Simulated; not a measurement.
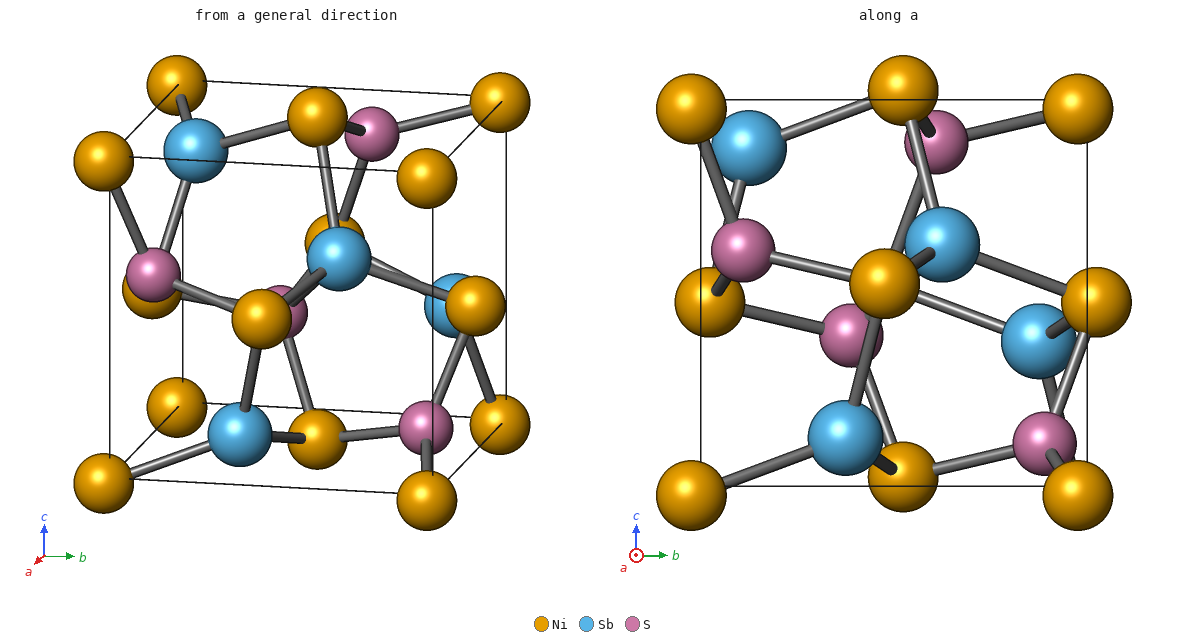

The figure gives a ball-and-stick picture of the atoms, viewed from a general direction and along the a axis. The conventional unit cell is outlined; an atom on or near a face, edge or corner is repeated at each equivalent position.

Cell dimensions are a = 5.910 Å, b = 5.910 Å, c = 5.910 Å, α = 90.00°, β = 90.00°, γ = 90.00°.

The bonds drawn are Ni–S up to 2.97 Å, Ni–Sb up to 3.26 Å, S–Sb up to 2.83 Å (cut-off distances).

The composition is NiSbS.

**Identify the space group.**

P2_13 (No. 198), with Ni on 4a, Sb on 4a and S on 4a.

**What does the coordination shell of Sb look like?**

Three Ni and one S in a distorted tetrahedral arrangement (about 2.6 Å to Ni, 2.4 Å to S).

**To which atoms is each S bonded?**

Three Ni and one Sb in a distorted tetrahedral arrangement (about 2.4 Å to Ni, 2.4 Å to Sb).

**What is the topology of the bonding, in broad terms?**

The bonds build a three-dimensional framework.

The cell started as a structure as deposited in the Crystallography Open Database. Earlier steps of the study may have refined or changed the cell and positions. An electronic-structure calculation with the program was run on it.

At this level of theory the cell isn't at rest (force components up to 0.8 eV/Å), so its distances can differ from those at equilibrium, the more so the softer the solid.

Cost: the PBEsol single point behind this (12 atoms in its input) took 46 s of wall time on 2 threads of Arm Neoverse V1, with a peak memory of 0.72 GiB. Command: `dft run input.yaml --threads 2 --pin off --max-ram 3584MiB --backend cpu --events-out ev --progress --plain --runs-dir out`. The host was shared, so the time is rough. The program was a development build.
